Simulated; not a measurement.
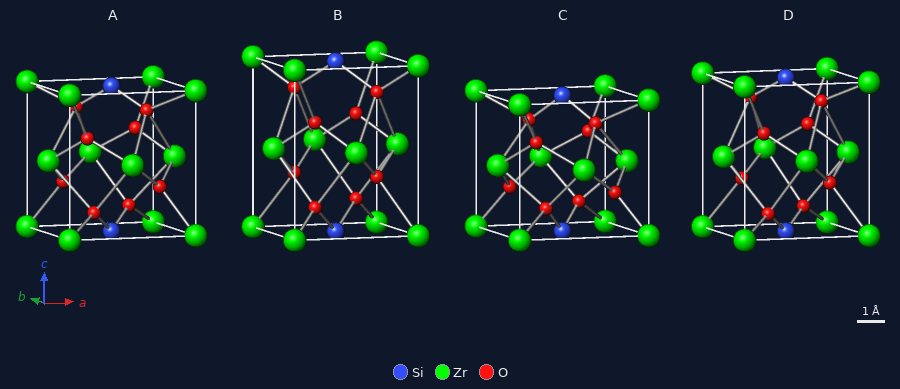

4 geometries from one relaxation of crystalline Zr$_{3}$SiO$_{8}$ (set up in P-42m), in shuffled order. The picture is a ball-and-stick view of the cell of the calculation, seen slightly off an axis.

Case: 1 of 4 Zr sites taken by Si, cell and atoms relaxed.

The calculation used an electronic-structure code, DFT PBE, scalar-relativistic, plane waves, PAW. (plane-wave cutoff 420 eV; k-point mesh 6 × 6 × 4; occupations gaussian; smearing width 0.02 eV; no spin polarisation; cell and atoms relaxed; force threshold 0.015 eV/Å; at most 60 steps)

Order the frames from highest to lowest energy.

B, D, A, C. They are steps 0, 2, 3, 9, at +527 meV per atom, +141 meV per atom, +58.1 meV per atom relative to the last. The largest moves relative to the cell, 0.43 Å, are those of O atoms. Zr and Si stay in place. The volume changes by −13.1 %, with a = b 4.844 → 5.058 Å (+4.4 %), c 6.350 → 5.060 Å (−20.3 %). Some distances before and after: O–Zr 2.721 → 2.081 Å, O–Zr 2.014 → 2.405 Å, O–Si 2.014 → 1.686 Å, O–Zr 2.721 → 2.406 Å. Bond angles that change, for instance: Zr–O–Zr 114.2° → 96.1°, Zr–O–Zr 78.0° → 96.0°, O–Si–O 116.5° → 109.5°. The space group (tolerance 0.01 Å) goes from P-42m (No. 111) to P-43m (No. 215). Over 7 accepted moves (9 points after the start) the energy falls by 527 meV per atom. The largest force component goes from 3.4 to 0.00096 eV/Å. Pressure: −8.27 GPa at the start and 0.03 GPa at the end. The SCF was repeated twice at an unchanged geometry on a basis and grid sized afresh for the cell, which shifted the energy by 1.3 meV per atom at most.

Limits of the set-up: without a dispersion correction the spacing of layers or molecules that only dispersion holds together is unreliable.

Run time: the PBE cell relaxation behind this (12 atoms in its input) took 2 min (wall time) on 2 threads of Intel Xeon Platinum 8375C (Ice Lake), with a peak memory of 0.58 GiB. Command: `dft run input.yaml --threads 2 --pin off --max-ram 5120MiB --backend cpu --events-out ev --progress --plain --runs-dir out`. The host was shared with other jobs. The program was a development build.
